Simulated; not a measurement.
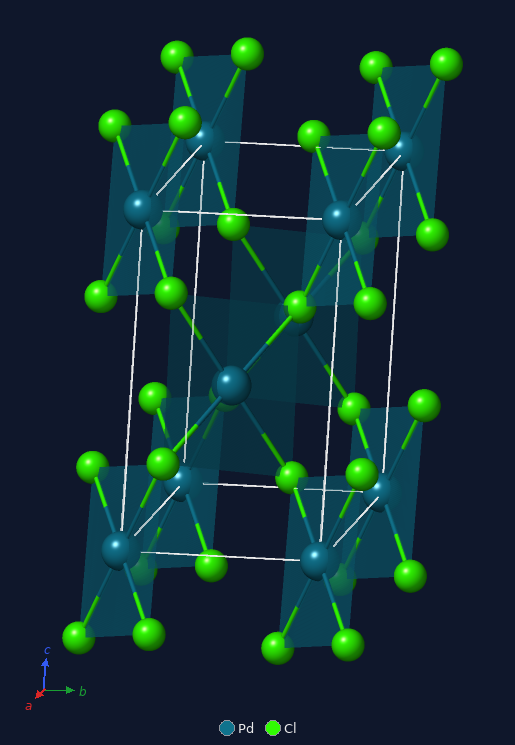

Polyhedral drawing of the structure, looking slightly off an axis. Thin lines show the conventional unit cell, with boundary atoms drawn in all their periodic places. Some neighbours outside the box are added.

PdCl₂, space group P2_1/c (No. 14), a = 5.514 Å, b = 3.836 Å, c = 6.455 Å, α = 90.00°, β = 107.66°, γ = 90.00°. The model was built from a structure listed in the Materials Project. Earlier steps of the study, as a rule a relaxation of our own, may have changed the cell and positions, so they can lie some per cent off the listed ones. An electronic-structure calculation with the program was run on it.

This one geometry was computed with an electronic-structure code (DFT, plane waves, PAW) at three levels of theory: r2SCAN, HSE06 and PBE.

Question: Which level gives the highest pressure at this volume, and what does that say about its equilibrium volume?

Answer: Highest: PBE (2.8 GPa), which points to the largest equilibrium volume. Lowest, with the smallest volume: r2SCAN (1.1 GPa) and HSE06 (1.1 GPa). Levels within 0.5 GPa of each other can't be told apart.

Question: How does the band gap change with the level of theory?

Answer: PBE: a gap of 0.53 eV, indirect; r2SCAN: a gap of 0.79 eV, indirect; HSE06: a gap of 2.09 eV, indirect.

Question: Collect the results in a table.

Answer:
| level | cutoff (eV) | k-mesh of the run's cell | gap (eV) | pressure (GPa) |
| --- | --- | --- | --- | --- |
| r2SCAN | 500 | 6×6×4 | 0.79 | 1.1 |
| HSE06 | 420 | 4×4×2 | 2.09 | 1.1 |
| PBE | 420 | 6×6×4 | 0.53 | 2.8 |

Gaps are taken on the k-mesh, the band path or extra points of each run.

Wall times with 6 atoms in the input: PBE single point, 8.3 s; r2SCAN single point, 17 s; HSE06 single point, 1.8 min. They ran on 4 threads of Arm Neoverse V1. Launch command: `dft run input.yaml --threads 4 --pin off --max-ram 4608MiB --backend cpu --events-out ev --progress --plain --runs-dir out`. This isn't a like-for-like benchmark. The hosts were shared, and the program was a development build.
